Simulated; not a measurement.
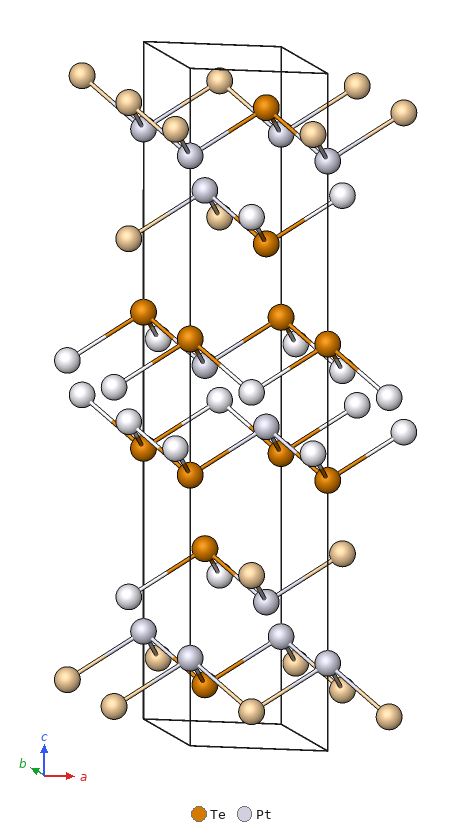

Shown here is a ball-and-stick view of the crystal, taken slightly off an axis. One conventional unit cell is framed, with atoms on its boundary repeated. Bonds that leave the box are completed with the atoms at their other ends, in fainter colours.

TePt, space group R-3m (No. 166), a = 3.972 Å, b = 3.972 Å, c = 19.644 Å, α = 90.00°, β = 90.00°, γ = 120.00°. It goes back to a structure as deposited in the Crystallography Open Database. Earlier steps of the study may have refined or changed the cell and positions. It went into a calculation with the program.

This one geometry was computed with an electronic-structure code (DFT, plane waves, PAW) at three levels of theory: r2SCAN, PBE+D3(BJ) and LDA.

### Which level gives the highest pressure at this volume, and what does that say about its equilibrium volume?

Highest: r2SCAN (1.9 GPa), which points to the largest equilibrium volume. Lowest, with the smallest volume: LDA (-3.7 GPa). Levels within 0.5 GPa of each other can't be told apart.

### How does the band gap change with the level of theory?

All levels give a metal.

### Collect the results in a table.

| level | cutoff (eV) | k-mesh of the run's cell | gap (eV) | pressure (GPa) |
| --- | --- | --- | --- | --- |
| r2SCAN | 500 | 12×12×12 | metal | 1.9 |
| PBE+D3(BJ) | 420 | 12×12×12 | metal | 0.0 |
| LDA | 420 | 12×12×12 | metal | -3.7 |

Gaps are taken on the k-mesh, the band path or extra points of each run.

Wall-clock times with 4 atoms in the input: LDA single point, 3 min; PBE+D3(BJ) single point, 3.1 min; r2SCAN single point, 5.1 min. They ran on one thread (processor not recorded). Launch command: `dft run input.yaml --threads 1 --pin off --max-ram 2560MiB --backend cpu --events-out ev --progress --plain --runs-dir out`. This isn't a like-for-like benchmark. The program was a development build.
